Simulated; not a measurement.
Ti

Input

```
crystal:
  lattice:
    - [-1.6665422425, 1.6665422425, 1.5446001272]
    - [1.6665422425, -1.6665422425, 1.5446001272]
    - [1.6665422425, 1.6665422425, -1.5446001272]
  atoms:
    - { symbol: Ti, position: [0.0, 0.0, 0.0] }
basis:
  ecutwfc: 500
kpoints:
  mp_grid: { grid: [26, 26, 26] }
hamiltonian:
  xc: r2scan
scf:
  occupations: { method: gaussian, width: 0.15 }
output:
  forces: true
  stress: true
  eigenvalues: true
  write_density: true
  write_potential: true
  elf: true
  volumetric_format: npy
```

Launched as:

```sh
dft run input.yaml --threads 2 --pin off --max-ram 5120MiB --backend cpu --events-out ev --progress --plain --runs-dir out
```

Below, planes, directions and counts refer to the conventional cell (a = 3.33 Å, b = 3.33 Å, c = 3.09 Å, α = 90.00°, β = 90.00°, γ = 90.00°).

Space group I4/mmm; changed on purpose from its base cell (strain +0.025 along x and y, -0.050 along z, atoms carried along); computed without spin polarisation.

All numbers below come from DFT r2SCAN, scalar-relativistic, plane waves, PAW.

**Predict the valence pseudo-density and electron localisation function between the atoms.**

Ti–Ti (2.82 Å): the density is about 0.19 e/Å³ at the midpoint; the ELF is about 0.15 at the midpoint: no shared electron pair shows on this line.

**Does the calculation make it a metal, or give it a gap?**

It has no gap at the Fermi level in this calculation.

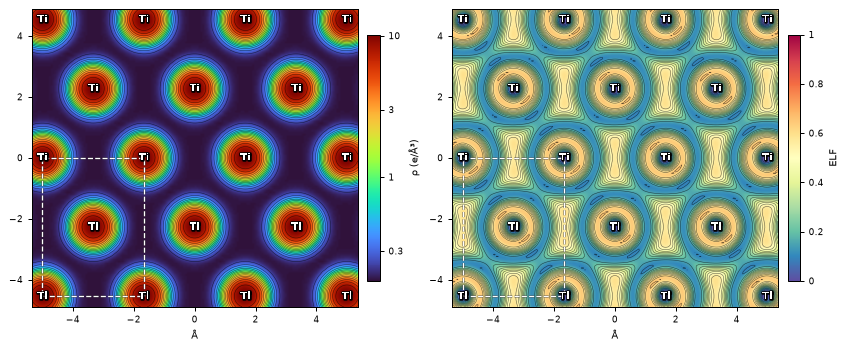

Computed valence pseudo-density and electron localisation function on the (011̄) plane of the conventional cell, in this order. 

In a PAW calculation such maps are meaningful between the atoms, not at the nuclei.

The r2SCAN single point behind this took 19 s on 2 threads of Intel Xeon Platinum 8488C (Sapphire Rapids), with a peak memory of 0.68 GiB. The host was shared with other jobs. The program was a development build.
